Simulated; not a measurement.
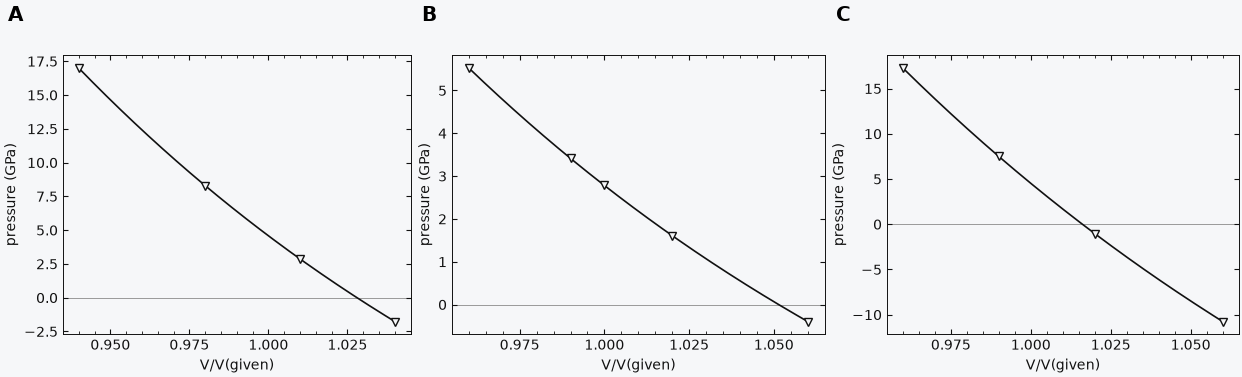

Each panel shows the pressure against V/V(given) for one of these solids: C, Fmmm (No. 69), 8.7 Å³/atom; Se, P3_121 (No. 152), 27.3 Å³/atom; WS₂, R3m (No. 160), 17.7 Å³/atom.

How it was computed, with an electronic-structure code: periodic Kohn-Sham DFT of a crystal at fixed atoms, scaled to the stated factor times the given cell; pressure positive in compression, energy less spherical unpolarised free atoms. Level: PBE.

### Match the panels to the solids.

A is WS₂ (pressure from −1.8 GPa to 17.0 GPa); B is Se (pressure from −0.396 GPa to 5.524 GPa); C is C (pressure from −10.8 GPa to 17.3 GPa).

For C, limits of the calculation: small gap, it may come from the mesh; the atomic fractions, and in a volume scan the shape, are frozen while scaling, which makes layered, chain and framework solids too stiff.

For Se, limits of the calculation: the atomic fractions, and in a volume scan the shape, are frozen while scaling, which makes layered, chain and framework solids too stiff.

For WS₂, limits of the calculation: field gradient without spin-orbit coupling on heavy atoms; no spin-orbit coupling on heavy atoms; the atomic fractions, and in a volume scan the shape, are frozen while scaling, which makes layered, chain and framework solids too stiff.

Timing: 13 timed runs behind this (inputs of 2 to 3 atoms) took 5.1 to 60 s of wall time each (median 28 s), on one thread of various Arm Neoverse and Intel Xeon processors. Launch command of the longest: `dft run input.yaml --threads 1 --pin off --max-ram 2048MiB --backend cpu --events-out ev --progress --plain --runs-dir out`. The hosts were shared, so the times are rough. The program was a development build.
